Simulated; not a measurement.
```yaml
crystal:
  lattice:
    - [6.40730, 0.00000, 0.00000]
    - [0.00000, 6.40730, 0.00000]
    - [0.00000, 0.00000, 6.40730]
  atoms:
    - { symbol: Rh, position: [0.00000, 0.00000, 0.00000] }
    - { symbol: Rh, position: [0.50000, 0.00000, 0.50000] }
    - { symbol: Rh, position: [0.50000, 0.50000, 0.00000] }
    - { symbol: Rh, position: [0.00000, 0.50000, 0.50000] }
    - { symbol: Te, position: [0.36200, 0.36200, 0.36200] }
    - { symbol: Te, position: [0.13800, 0.63800, 0.86200] }
    - { symbol: Te, position: [0.86200, 0.13800, 0.63800] }
    - { symbol: Te, position: [0.63800, 0.86200, 0.13800] }
    - { symbol: Te, position: [0.63800, 0.63800, 0.63800] }
    - { symbol: Te, position: [0.86200, 0.36200, 0.13800] }
    - { symbol: Te, position: [0.13800, 0.86200, 0.36200] }
    - { symbol: Te, position: [0.36200, 0.13800, 0.86200] }
```

Space group Pa-3; not relaxed (largest force 0.5 eV/Å); computed pressure about 5 GPa in this cell; computed without spin polarisation.

All numbers below come from DFT, PAW plane waves, r2SCAN.

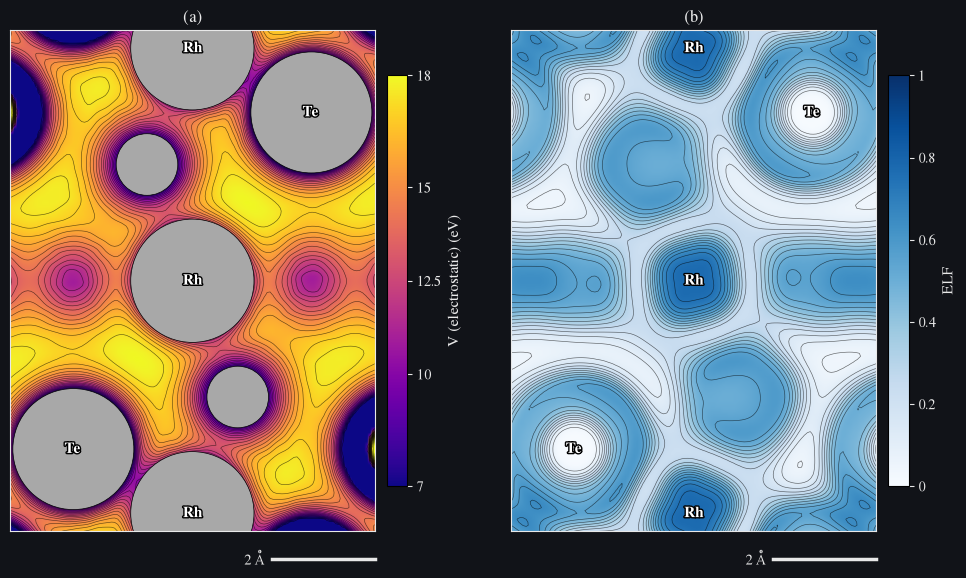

Te2Rh. (a) electrostatic potential (local pseudopotential plus Hartree) felt by an electron; (b) ELF on the (011) plane of the conventional cell. Grey discs cover the atomic cores in the potential map.

Core electrons are frozen (PAW), and the valence fields are smoothed inside the atomic spheres.

### Describe what can be read from this map.

Atoms in the plane: Rh and Te. Te–Rh (2.64 Å): the ELF is about 0.45 at the midpoint. The features right at Rh lie inside the PAW spheres, where the map follows smoothed inner orbitals and isn't to be read closely. Outside the cores the potential energy rises away from the atoms and is highest about 1.9 Å from the nearest atoms; its zero is arbitrary.

Cost: the run behind this (12 atoms in its input) took 2.4 min of wall time on one thread (processor not recorded). The program was a development build.
